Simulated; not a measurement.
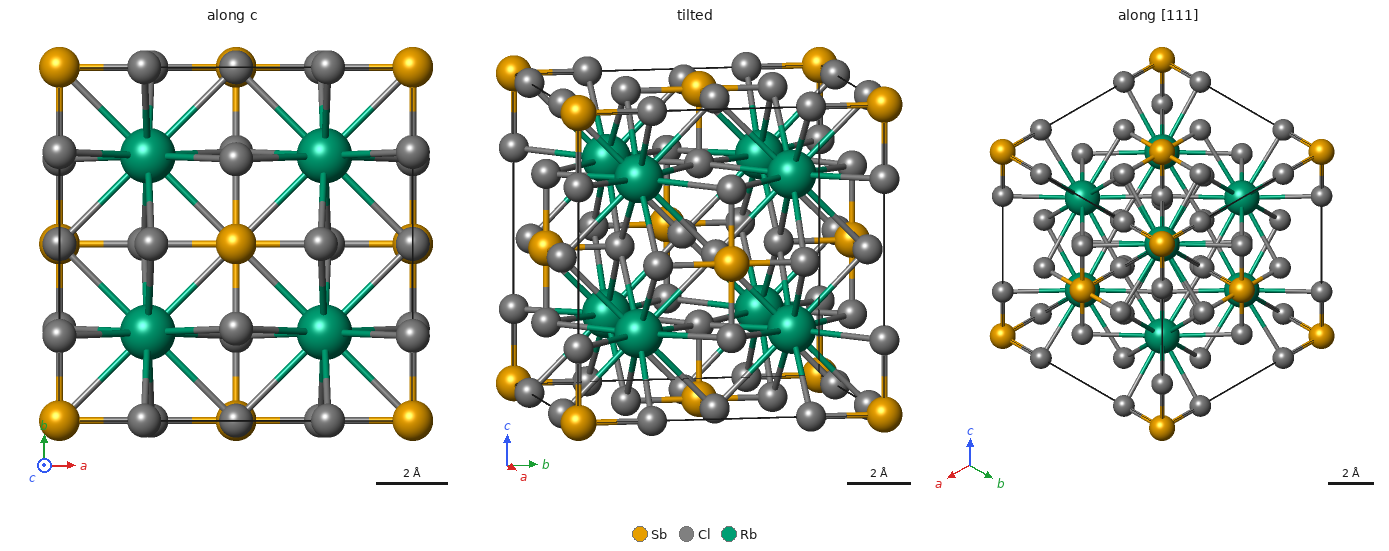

The crystal in a ball-and-stick representation, seen along the c axis, slightly off an axis and along [111]. Lines trace the edges of the conventional unit cell.

A stick is drawn for Cl–Rb up to 4.19 Å, Cl–Sb up to 3.04 Å (cut-off distances).

The composition is Rb2SbCl6.

Question: What does the coordination shell of Rb look like?

Answer: Each Rb has twelve Cl in a cuboctahedral arrangement at about 3.6 Å.

Question: What does the coordination shell of Cl look like?

Answer: Four Rb and one Sb in a distorted square pyramidal arrangement (about 3.6 Å to Rb, 2.4 Å to Sb).

Question: What kind of network do the bonds form?

Answer: With all bonds counted the structure is a three-dimensional framework. Leaving out the bonds to Rb, what remains is separate SbCl6 groups.

Note that this is a measured structure from the Crystallography Open Database, scaled to 98.2 % of the listed volume, and that it hasn't been relaxed. It went into a calculation with the program.

At this level of theory the cell isn't at rest (force components up to 1.3 eV/Å), so its distances can differ from those at equilibrium, the more so the softer the solid.

Time and hardware: the run behind this (9 atoms in its input) needed 2.1 min (wall time) on one thread (processor not recorded). The program was a development build.
